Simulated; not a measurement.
**Run report: Si₁₆O (charge −1), geometry relaxation (part 3 of 3)**

Continued. System: Si₁₆O (defect cell, 17 atoms in the cell, total charge −1). Method: DFT PBE, scalar-relativistic, plane waves, PAW, spin-polarised; cutoff 420 eV, 5×4×4 k-mesh, Gaussian smearing of 0.02 eV, collinear spins. The structure derives from a Materials Project entry. It belongs to a series of runs on one base structure; here: O interstitial, charge -1, atoms relaxed at the host's cell.

Geometry of the input (Å; fractional positions):
```
0.0000  0.0000  6.3650
7.7026  0.0000  0.0000
-3.8513  6.6706  0.0000
Si 0.0672  0.1602  0.3203
Si 0.0672  0.1602  0.8398
Si 0.0655  0.6667  0.3333
Si 0.0672  0.6797  0.8398
Si 0.5665  0.3390  0.1695
Si 0.5674  0.3333  0.6667
Si 0.5665  0.8305  0.1695
Si 0.5665  0.8305  0.6610
Si 0.4328  0.1602  0.3203
Si 0.4328  0.1602  0.8398
Si 0.4345  0.6667  0.3333
Si 0.4328  0.6797  0.8398
Si 0.9335  0.3390  0.1695
Si 0.9326  0.3333  0.6667
Si 0.9335  0.8305  0.1695
Si 0.9335  0.8305  0.6610
O  0.2500  0.0000  0.0000
```

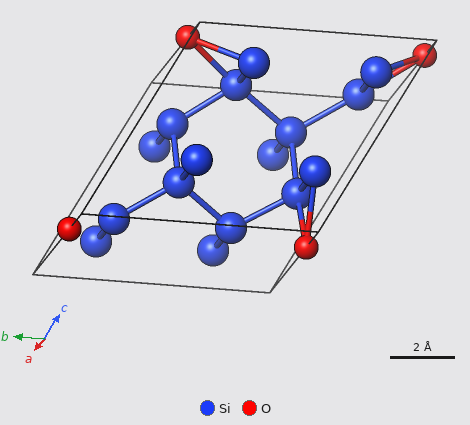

The geometry at step 2 of the log (ball-and-stick view of the cell of the calculation, seen at an oblique angle).

What the program printed, continued
```
SCF iter   1: F=—  HF=-10730.644684 eV  |F-HF|=—  |Δ(HF+E_count)|=         —  Δρ=8.79e-8 (↑6.68e-8 ↓8.79e-8)  dr2=9.92e-11  dr2_m=1.81e-12  M=0.000 μB ∫|m|=0.000 μB  β_m=0.30  ethr=1.00e-12  ⟨swp⟩=2.7  Hψ=4077  notcnv=0
preconditioner: auto → Resta (q_TF=auto, 2.115 Å⁻¹)  ε∞=5.5  [insulator: Δε(μ)=0.086 eV  Ē_g=8.181 eV  σ=0.020 eV  W_gap=0.62  n_scr=46 (ndim 8)  ℏωp=17.3 eV  f_vac=0.000  D(μ)=10.72/eV (n_scr^D=70)  ε∞_Penn≈5.5]
spin=Collinear: Resta preconditioning applied to the charge; magnetization (m = ρ↑ − ρ↓) channel mixes plain (no charge-response kernel on spin).
SCF iter   2: F=-10730.644684 eV  HF=-10730.644684 eV  |F-HF|=5.64e-11  |Δ(HF+E_count)|=  2.55e-11  Δρ=5.59e-8 (↑5.59e-8 ↓4.96e-8)  dr2=5.17e-11  dr2_m=1.75e-12  M=0.000 μB ∫|m|=0.000 μB  ethr=1.00e-12  ⟨swp⟩=5.0  Hψ=4456  notcnv=0
the starting moments were not kept: the SCF closed with an absolute magnetisation of 1.2e-4 μB, where they sum to 1.001 μB in size (13 sites). That is at most 0.1 of that sum. Measured as dr2_m measures the in/out step, that magnetisation stands 1.0e-9 eV from none, at or under the dr2_threshold of 1.0e-7 eV: it is no larger than a step whose dr2_m would equal this threshold.
SCF 4 converged in 2 iterations: F = -10730.644684 eV  dr2 = 5.17e-11
relax step   4: F+E_penalty+E_count = -10730.64468415 eV  Δ(F+E_penalty+E_count) = -2.547e-11 eV  max|allowed force component| = 4.447e-3 eV/Å  Δτ_max = 0.0000 Å  (2 SCF iters, accepted)
SCF converged after 2 iterations
Magnetization: 0.0001 μB (35.5001 up, 35.4999 down)
Absolute magnetization: 0.0001 μB (∫|ρ↑−ρ↓|, with the PAW one-centre terms)
Spin contamination: 0.0000 ħ² per cell (⟨S²⟩ above its minimum at these occupations)
Per-site moments (μB) at R_I (Å): [(3.5504972670921293e-6, 0.9612581657816205), (3.5504972671253233e-6, 0.9612581657816205), (3.321737663644522e-7, 0.9695035035640869), (3.550497267092121e-6, 0.9612581657816205), (1.7387668682175516e-6, 0.9695035035640875), (6.806601831322141e-6, 0.9698887714481038), (1.7387668681906545e-6, 0.969503503564087), (1.7387668682258985e-6, 0.9695035035640869), (3.550497267087577e-6, 0.9612581657816205), (3.5504972671120037e-6, 0.9612581657816205), (3.321737663547186e-7, 0.9695035035640869), (3.550497267090729e-6, 0.9612581657816205), (1.7387668682305957e-6, 0.9695035035640875), (6.806601831348566e-6, 0.9698887714481038), (1.738766868248596e-6, 0.969503503564087), (1.7387668682125348e-6, 0.9695035035640869), (2.267024949649436e-5, 1.0103958926822338)]
Free energy (F): -10730.644684 eV
Harris-Foulkes:  -10730.644684 eV  (|F-HF|=5.64e-11)
Internal energy: -10730.642540 eV  (E = F + TS)
E sigma→0 (E₀):  -10730.643612 eV
Entropy (-TS):   -0.002144 eV (-0.126 meV/atom)
Fermi energy:    6.196499 eV
--- Per-component energies (eV) ---
  E_band       = 75.911158
  E_kinetic    = 827.557326
  E_local      = -1031.736792  (includes V_loc(G=0)·N_el)
  E_nonlocal   = 465.457831
  E_hartree    = 370.364197
  E_xc         = -964.823634
  E_vxc        = -852.408218  (∫ρ·V_xc dr)
  E_paw        = -8361.161871  (= ΣΔE_a)
  E_vpaw       = -73.689922  (= ΣTr[D̂ρ^β])
  E_aug_tail   = 0.002432  (compensation charges beyond the density's cutoff)
  E_ewald      = -2036.302029
  E_smearing   = -0.002144  (= −TS)
  E_closure    = 0.000000  (closes the sum)
  E_deformation_potential = -12.614086  (in the stress; not in F)
  Σ components = -10730.644684   (vs F -10730.644684, Δ=0.00e0)
--- Forces (eV/Å), atoms counted from 1 ---
  atom   1  Si    -0.00000000     0.00105542     0.00307330
  atom   2  Si     0.00091402    -0.00052771     0.00307330
  atom   3  Si    -0.00000000    -0.00000000     0.00444687
  atom   4  Si    -0.00091402    -0.00052771     0.00307330
  atom   5  Si    -0.00269406    -0.00155542    -0.00026302
  atom   6  Si     0.00000000     0.00000000     0.00024721
  atom   7  Si     0.00269406    -0.00155542    -0.00026302
  atom   8  Si    -0.00000000     0.00311083    -0.00026302
  atom   9  Si    -0.00000000     0.00105542    -0.00307330
  atom  10  Si     0.00091402    -0.00052771    -0.00307330
  atom  11  Si    -0.00000000    -0.00000000    -0.00444687
  atom  12  Si    -0.00091402    -0.00052771    -0.00307330
  atom  13  Si    -0.00269406    -0.00155542     0.00026302
  atom  14  Si     0.00000000     0.00000000    -0.00024721
  atom  15  Si     0.00269406    -0.00155542     0.00026302
  atom  16  Si    -0.00000000     0.00311083     0.00026302
  atom  17  O     -0.00000000    -0.00000000     0.00000000
  max |Σ_I F_I| component: 4.67e-17 eV/Å
--- Charged-cell corrections in eV (Makov–Payne, q = -1.000 e, ε = [12.618, 12.618, 13.707]) ---
  F (periodic)     = -10730.644684  (uncorrected; the corrections below are reported, never added to it)
  E_corr1          = +0.228590  (monopole, q²α_M/2ε̄L, of the cell on which ε is isotropic)
  F Makov-Payne    = -10730.416094  (F + E_corr1; no measured alignment; for a localised charge, not one spread in a band: unchecked)
  no potential alignment in this run, which stands beside a crystal: run the host's input off dft write-host-input, and read the two finished runs by dft place-levels (neither reads a slab, a wire or a sheet, whose cell leaves a vacuum)
--- Band table (eV; the first three rows and the last of 24) ---
  k-point 0 ↑: bands = ["-10.7587", "-5.4420", "-3.7082", "-3.7082", "-3.4579", "-3.3718", "-2.0167", "-2.0167", "-1.6670", "-1.1775", "-1.1775", "-1.0224", "-0.5294", "0.2226", "0.5697", "0.5697", "1.2322", "1.2322", "1.8933", "2.9337", "2.9337", "3.3906", "3.3919", "3.3919", "3.9107", "4.5290", "4.8068", "4.8068", "5.0244", "5.0771", "5.0771", "5.5152", "5.5152", "5.9345", "6.5720", "6.5720", "6.9089", "6.9089", "7.1957", "7.6847", "8.6794", "8.6794", "8.7724", "8.7981", "8.7981", "9.2771", "9.2771", "9.3794", "9.7581", "9.9770", "10.2614", "10.5399", "10.5399", "10.6392"]
  k-point 1 ↑: bands = ["-10.7577", "-5.3075", "-4.1141", "-3.7802", "-3.4920", "-3.2797", "-1.8828", "-1.8198", "-1.6955", "-1.2690", "-1.2682", "-1.1223", "-0.5324", "0.6626", "0.8651", "1.2618", "1.2976", "1.5167", "1.9583", "2.5070", "2.5164", "3.2717", "3.4826", "3.5626", "3.6249", "3.7312", "4.0481", "4.3649", "4.4127", "5.2005", "5.2177", "5.2773", "5.5693", "5.6204", "5.8311", "6.2683", "7.1883", "8.0494", "8.0559", "8.3056", "8.3495", "8.9501", "9.0156", "9.1099", "9.2695", "9.2852", "9.9368", "9.9750", "10.0109", "10.0295", "10.1635", "10.7246", "10.7414", "10.7465"]
  k-point 2 ↑: bands = ["-10.7568", "-5.0377", "-4.6234", "-3.8428", "-3.4975", "-2.8628", "-2.5964", "-1.6324", "-1.6156", "-1.3445", "-1.2349", "-0.7728", "-0.4508", "1.2107", "1.2125", "1.3937", "1.6445", "1.8743", "1.8974", "2.2456", "2.6433", "2.8053", "3.1037", "3.2859", "3.4302", "3.5370", "3.7306", "3.7550", "4.0355", "4.6188", "4.9375", "5.4512", "5.6160", "5.6383", "5.8746", "5.9078", "7.4725", "7.7916", "7.9307", "8.4870", "9.3499", "9.4185", "9.4379", "9.5461", "9.9594", "10.0210", "10.2461", "10.2808", "10.4357", "10.5783", "10.6671", "10.6699", "10.9230", "10.9423"]
  k-point 11 ↓: bands = ["-10.7530", "-4.6011", "-4.1239", "-3.9378", "-3.7963", "-3.3328", "-3.2189", "-2.6923", "-2.3110", "-0.9449", "-0.6265", "0.2137", "0.3052", "0.9330", "1.0221", "1.1583", "1.9070", "2.1238", "2.4947", "2.5508", "2.8896", "3.1301", "3.2948", "3.4908", "3.6904", "3.7336", "3.9632", "4.0065", "4.1527", "4.2738", "4.3570", "4.6467", "4.6844", "5.3568", "5.7462", "6.1150", "8.0214", "8.0955", "8.1991", "8.6223", "8.7369", "8.9460", "9.1055", "9.2103", "9.3381", "9.5388", "9.6697", "9.7436", "9.9025", "10.2401", "10.3760", "10.5834", "10.6818", "10.9123"]
--- Relaxed structure (4 steps of the walk, 4 accepted, 0 SCFs on fresh bases) ---
  F+E_penalty+E_count = -10730.64468415 eV   max|allowed force component| = 4.447e-3 eV/Å
  atoms:
    - { symbol: Si, position: [0.06694308677754263, 0.16149723467364405, 0.3229944693472881] }
    - { symbol: Si, position: [0.06694308677754263, 0.16149723467364402, 0.838502765326356] }
    - { symbol: Si, position: [0.06414784809774615, 0.6666666666666669, 0.3333333333333334] }
    - { symbol: Si, position: [0.06694308677754263, 0.6770055306527121, 0.838502765326356] }
    - { symbol: Si, position: [0.5653014661260162, 0.33668909316912743, 0.1683445465845637] }
    - { symbol: Si, position: [0.5652995199514945, 0.3333333333333334, 0.6666666666666667] }
    - { symbol: Si, position: [0.5653014661260162, 0.8316554534154363, 0.16834454658456366] }
    - { symbol: Si, position: [0.5653014661260162, 0.8316554534154363, 0.6633109068308726] }
    - { symbol: Si, position: [0.4330569132224574, 0.16149723467364405, 0.3229944693472881] }
    - { symbol: Si, position: [0.4330569132224574, 0.16149723467364402, 0.838502765326356] }
    - { symbol: Si, position: [0.435852151902254, 0.6666666666666669, 0.3333333333333334] }
    - { symbol: Si, position: [0.4330569132224574, 0.6770055306527121, 0.838502765326356] }
    - { symbol: Si, position: [0.934698533873984, 0.33668909316912743, 0.1683445465845637] }
    - { symbol: Si, position: [0.9347004800485058, 0.3333333333333334, 0.6666666666666667] }
    - { symbol: Si, position: [0.934698533873984, 0.8316554534154363, 0.16834454658456366] }
    - { symbol: Si, position: [0.934698533873984, 0.8316554534154363, 0.6633109068308726] }
    - { symbol: O, position: [0.25000000000000006, 1.4572073571303685e-17, -4.3534333496325615e-17] }
--- Löwdin populations: 17 sites ---
  site symbol       q [e]    m [muB]
     0     Si      3.8807     0.0000
     1     Si      3.8807     0.0000
     2     Si      4.0023     0.0000
     3     Si      3.8807     0.0000
     4     Si      3.9752     0.0000
     5     Si      4.1406     0.0000
     6     Si      3.9752     0.0000
     7     Si      3.9752     0.0000
     8     Si      3.8807     0.0000
     9     Si      3.8807     0.0000
    10     Si      4.0023     0.0000
    11     Si      3.8807     0.0000
    12     Si      3.9752     0.0000
    13     Si      4.1406     0.0000
    14     Si      3.9752     0.0000
    15     Si      3.9752     0.0000
    16      O      6.7739     0.0000
  spilling = 0.011344 (of n_electrons = 71.000000)
```

File populations.tsv
```
# site	symbol	l	j	q_up	q_dn
# orbitals = lowdin
# n_electrons = 71.000000
# spilling = 0.011344
0	Si	0_3S	-	0.601324	0.601324
0	Si	1_3P	-	1.339009	1.339003
1	Si	0_3S	-	0.601324	0.601324
1	Si	1_3P	-	1.339009	1.339003
2	Si	0_3S	-	0.598724	0.598724
2	Si	1_3P	-	1.402407	1.402406
3	Si	0_3S	-	0.601324	0.601324
3	Si	1_3P	-	1.339009	1.339003
4	Si	0_3S	-	0.602367	0.602367
4	Si	1_3P	-	1.385215	1.385212
5	Si	0_3S	-	0.640105	0.640105
5	Si	1_3P	-	1.430204	1.430189
6	Si	0_3S	-	0.602367	0.602367
6	Si	1_3P	-	1.385215	1.385212
7	Si	0_3S	-	0.602367	0.602367
7	Si	1_3P	-	1.385215	1.385212
8	Si	0_3S	-	0.601324	0.601324
8	Si	1_3P	-	1.339009	1.339003
9	Si	0_3S	-	0.601324	0.601324
9	Si	1_3P	-	1.339009	1.339003
10	Si	0_3S	-	0.598724	0.598724
10	Si	1_3P	-	1.402407	1.402406
11	Si	0_3S	-	0.601324	0.601324
11	Si	1_3P	-	1.339009	1.339003
12	Si	0_3S	-	0.602367	0.602367
12	Si	1_3P	-	1.385215	1.385212
13	Si	0_3S	-	0.640105	0.640105
13	Si	1_3P	-	1.430204	1.430189
14	Si	0_3S	-	0.602367	0.602367
14	Si	1_3P	-	1.385215	1.385212
15	Si	0_3S	-	0.602367	0.602367
15	Si	1_3P	-	1.385215	1.385212
16	O	0_2S	-	0.953562	0.953562
16	O	1_2P	-	2.433417	2.433392
```

Trajectory as extended XYZ (Å, eV, eV/Å), 4 frames, from step=1 to step=4
```
17
Lattice="0.0000 0.0000 6.3650 7.7026 0.0000 0.0000 -3.8513 6.6706 0.0000" Properties=species:S:1:pos:R:3:forces:R:3 step=1 energy=-10730.62186
Si    0.0000    2.1368    0.4279    0.0000   0.1253  -0.0904
Si   -2.0008    5.6022    0.4279    0.1085  -0.0626  -0.0904
Si    3.8513    2.2235    0.4167    0.0000   0.0000  -0.0731
Si    2.0008    5.6022    0.4279   -0.1085  -0.0626  -0.0904
Si    1.9586    1.1308    3.6060   -0.1290  -0.0745  -0.1436
Si    0.0000    4.4471    3.6117    0.0000   0.0000  -0.3432
Si    5.7440    1.1308    3.6060    0.1290  -0.0745  -0.1436
Si    3.8513    4.4090    3.6060    0.0000   0.1490  -0.1436
Si    0.0000    2.1368    2.7547    0.0000   0.1253   0.0904
Si   -2.0008    5.6022    2.7547    0.1085  -0.0626   0.0904
Si    3.8513    2.2235    2.7658    0.0000   0.0000   0.0731
Si    2.0008    5.6022    2.7547   -0.1085  -0.0626   0.0904
Si    1.9586    1.1308    5.9415   -0.1290  -0.0745   0.1436
Si    0.0000    4.4471    5.9358    0.0000   0.0000   0.3432
Si    5.7440    1.1308    5.9415    0.1290  -0.0745   0.1436
Si    3.8513    4.4090    5.9415    0.0000   0.1490   0.1436
O     0.0000    0.0000    1.5913    0.0000   0.0000   0.0000
17
Lattice="0.0000 0.0000 6.3650 7.7026 0.0000 0.0000 -3.8513 6.6706 0.0000" Properties=species:S:1:pos:R:3:forces:R:3 step=2 energy=-10730.64218
Si    0.0000    2.1480    0.4275    0.0000   0.0504  -0.0447
Si   -1.9910    5.5966    0.4275    0.0436  -0.0252  -0.0447
Si    3.8513    2.2235    0.4114    0.0000   0.0000  -0.0374
Si    1.9910    5.5966    0.4275   -0.0436  -0.0252  -0.0447
Si    1.9484    1.1249    3.6007   -0.0282  -0.0163  -0.0459
Si    0.0000    4.4471    3.6022    0.0000   0.0000  -0.1066
Si    5.7542    1.1249    3.6007    0.0282  -0.0163  -0.0459
Si    3.8513    4.4208    3.6007    0.0000   0.0325  -0.0459
Si    0.0000    2.1480    2.7550    0.0000   0.0504   0.0447
Si   -1.9910    5.5966    2.7550    0.0436  -0.0252   0.0447
Si    3.8513    2.2235    2.7711    0.0000   0.0000   0.0374
Si    1.9910    5.5966    2.7550   -0.0436  -0.0252   0.0447
Si    1.9484    1.1249    5.9469   -0.0282  -0.0163   0.0459
Si    0.0000    4.4471    5.9454    0.0000   0.0000   0.1066
Si    5.7542    1.1249    5.9469    0.0282  -0.0163   0.0459
Si    3.8513    4.4208    5.9469    0.0000   0.0325   0.0459
O     0.0000    0.0000    1.5913    0.0000   0.0000   0.0000
17
Lattice="0.0000 0.0000 6.3650 7.7026 0.0000 0.0000 -3.8513 6.6706 0.0000" Properties=species:S:1:pos:R:3:forces:R:3 step=3 energy=-10730.64468
Si    0.0000    2.1546    0.4261    0.0000   0.0011   0.0031
Si   -1.9854    5.5933    0.4261    0.0009  -0.0005   0.0031
Si    3.8513    2.2235    0.4083    0.0000   0.0000   0.0044
Si    1.9854    5.5933    0.4261   -0.0009  -0.0005   0.0031
Si    1.9450    1.1230    3.5982   -0.0027  -0.0016  -0.0003
Si    0.0000    4.4471    3.5981    0.0000   0.0000   0.0002
Si    5.7575    1.1230    3.5982    0.0027  -0.0016  -0.0003
Si    3.8513    4.4247    3.5982    0.0000   0.0031  -0.0003
Si    0.0000    2.1546    2.7564    0.0000   0.0011  -0.0031
Si   -1.9854    5.5933    2.7564    0.0009  -0.0005  -0.0031
Si    3.8513    2.2235    2.7742    0.0000   0.0000  -0.0044
Si    1.9854    5.5933    2.7564   -0.0009  -0.0005  -0.0031
Si    1.9450    1.1230    5.9494   -0.0027  -0.0016   0.0003
Si    0.0000    4.4471    5.9494    0.0000   0.0000  -0.0002
Si    5.7575    1.1230    5.9494    0.0027  -0.0016   0.0003
Si    3.8513    4.4247    5.9494    0.0000   0.0031   0.0003
O     0.0000    0.0000    1.5913    0.0000   0.0000   0.0000
17
Lattice="0.0000 0.0000 6.3650 7.7026 0.0000 0.0000 -3.8513 6.6706 0.0000" Properties=species:S:1:pos:R:3:forces:R:3 step=4 energy=-10730.64468
Si    0.0000    2.1546    0.4261    0.0000   0.0011   0.0031
Si   -1.9854    5.5933    0.4261    0.0009  -0.0005   0.0031
Si    3.8513    2.2235    0.4083    0.0000   0.0000   0.0044
Si    1.9854    5.5933    0.4261   -0.0009  -0.0005   0.0031
Si    1.9450    1.1230    3.5982   -0.0027  -0.0016  -0.0003
Si    0.0000    4.4471    3.5981    0.0000   0.0000   0.0002
Si    5.7575    1.1230    3.5982    0.0027  -0.0016  -0.0003
Si    3.8513    4.4247    3.5982    0.0000   0.0031  -0.0003
Si    0.0000    2.1546    2.7564    0.0000   0.0011  -0.0031
Si   -1.9854    5.5933    2.7564    0.0009  -0.0005  -0.0031
Si    3.8513    2.2235    2.7742    0.0000   0.0000  -0.0044
Si    1.9854    5.5933    2.7564   -0.0009  -0.0005  -0.0031
Si    1.9450    1.1230    5.9494   -0.0027  -0.0016   0.0003
Si    0.0000    4.4471    5.9494    0.0000   0.0000  -0.0002
Si    5.7575    1.1230    5.9494    0.0027  -0.0016   0.0003
Si    3.8513    4.4247    5.9494    0.0000   0.0031   0.0003
O     0.0000    0.0000    1.5913    0.0000   0.0000   0.0000
```

Results in brief

```csv
quantity,value
outcome,converged
electrons treated,71
free energy,−10730.6447 eV
Fermi energy,6.196 eV
gap on the k-point mesh,none (metallic)
net moment of the cell,0.00 μB
integrated absolute moment,0.00 μB
final volume,327.04 Å³
largest force (length of the vector) at the end,0.004 eV/Å
hardware,"4 threads of Arm Neoverse V1, 24 GiB of memory available, shared host"
wall time,72 s (CPU time 4.7 min)
peak memory,0.92 GiB
```

Remarks

Warnings of the run: starting moments were lost or changed.
